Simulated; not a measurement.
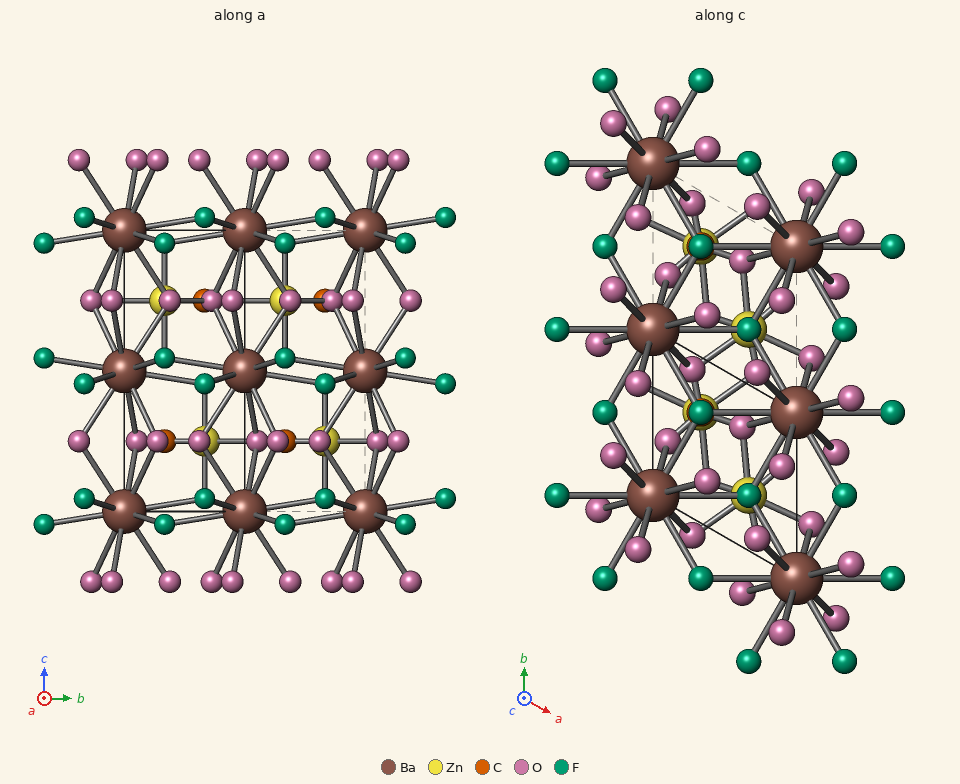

Structure drawing (ball-and-stick), viewed along the a axis and along the c axis. The solid frame is a single simulation cell within a 1×2×1 block. Some neighbours outside the box are added.

The input file of the run:
```yaml
crystal:
  lattice:
    - [4.8519740908, 0.0, 0.0]
    - [-2.4259870454, 4.2019328211, 0.0]
    - [0.0, 0.0, 9.8121604829]
  atoms:
    - { symbol: Ba, position: [0.0, 0.0, 0.0] }
    - { symbol: Ba, position: [0.0, 0.0, 0.5] }
    - { symbol: Zn, position: [0.3333333333, 0.6666666667, 0.25] }
    - { symbol: Zn, position: [0.6666666667, 0.3333333333, 0.75] }
    - { symbol: C, position: [0.6666666667, 0.3333333333, 0.25] }
    - { symbol: C, position: [0.3333333333, 0.6666666667, 0.75] }
    - { symbol: O, position: [0.6223363473, 0.7259614058, 0.75] }
    - { symbol: O, position: [0.8963749415, 0.6223363473, 0.25] }
    - { symbol: O, position: [0.1036250585, 0.3776636527, 0.75] }
    - { symbol: O, position: [0.3776636527, 0.2740385942, 0.25] }
    - { symbol: O, position: [0.2740385942, 0.8963749415, 0.75] }
    - { symbol: O, position: [0.7259614058, 0.1036250585, 0.25] }
    - { symbol: F, position: [0.6666666667, 0.3333333333, 0.9543108894] }
    - { symbol: F, position: [0.3333333333, 0.6666666667, 0.4543108894] }
    - { symbol: F, position: [0.6666666667, 0.3333333333, 0.5456891106] }
    - { symbol: F, position: [0.3333333333, 0.6666666667, 0.0456891106] }
kpoints:
  mp_grid: { grid: [6, 6, 2] }
hamiltonian:
  xc: r2scan
scf:
  occupations: { method: fixed }
dielectric: {}
```

Method used: unnamed code, DFT, r2SCAN, plane waves, PAW. It ran with plane-wave cutoff 500 eV, a 6×6×2 mesh of k-points, no spin polarisation.

Predict the gap.

An insulator at this level, with a gap of 5.79 eV, indirect, though the smallest direct gap is only 6 meV larger.

Give the high-frequency dielectric constant.

ε∞ averages 2.8.

The starting point was a structure listed in the Materials Project. Earlier steps of the study may have refined or changed the cell and positions. It was run through an electronic-structure code as a DFT input.

Run time: the run behind this (16 atoms in its input) needed 54 s of wall time on one NVIDIA H100 GPU, with 2 threads of AMD EPYC 7R13 (Zen 3). The host was shared, so the time is rough. The program was a development build.
